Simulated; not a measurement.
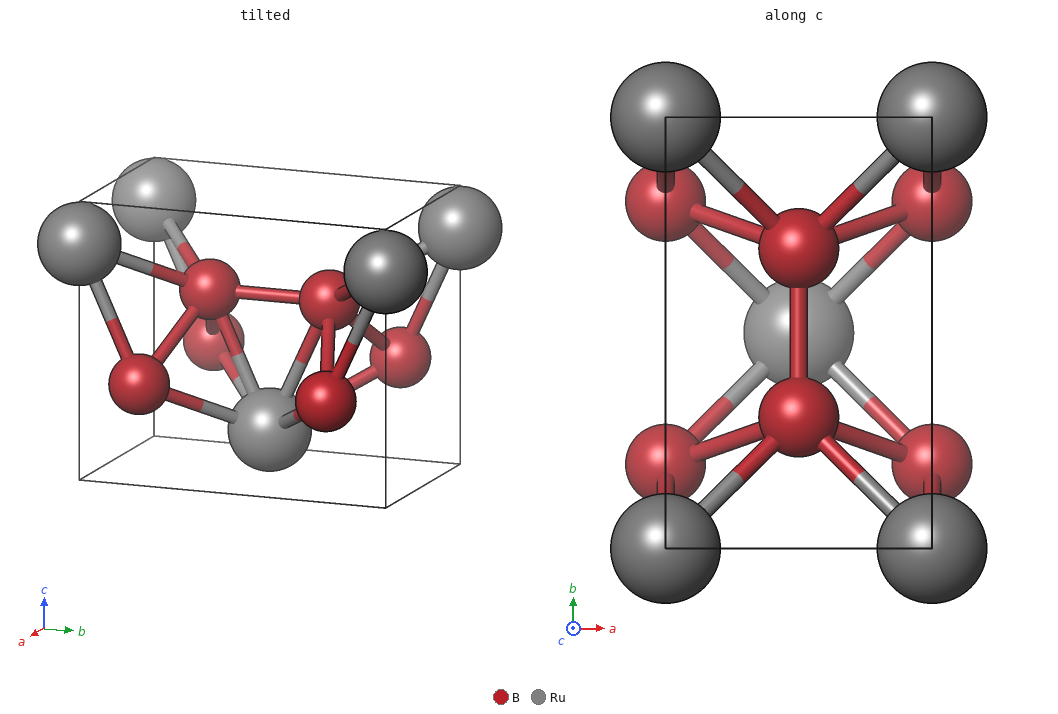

The figure gives a ball-and-stick picture of the atoms, viewed slightly off an axis and along the c axis. The wireframe shows the conventional unit cell.

Cell parameters: a = 2.88 Å, b = 4.66 Å, c = 4.06 Å, α = 90.00°, β = 90.00°, γ = 90.00°.

The bonds drawn are B–B up to 1.95 Å, B–Ru up to 2.73 Å (cut-off distances).

### Count the atoms and give the formula.

B2Ru. The cell holds 4 B, 2 Ru, counting shared atoms by their share.

### What is the Hermann-Mauguin symbol of the space group?

Pmmn (No. 59), with B on 4e and Ru on 2a.

### In how many dimensions do the bonds extend?

The bonds build a three-dimensional framework.

Its origin is a structure as deposited in the Crystallography Open Database. It was relaxed at fixed volume with the program, DFT PBE, spin-orbit coupling, plane waves, PAW.

Cost: the PBE fixed-volume relaxation with spin-orbit coupling behind this (6 atoms in its input) needed 50 s of wall time on 4 threads of Arm Neoverse V2, with a peak memory of 0.92 GiB. The host was shared with other jobs. The program was a development build.
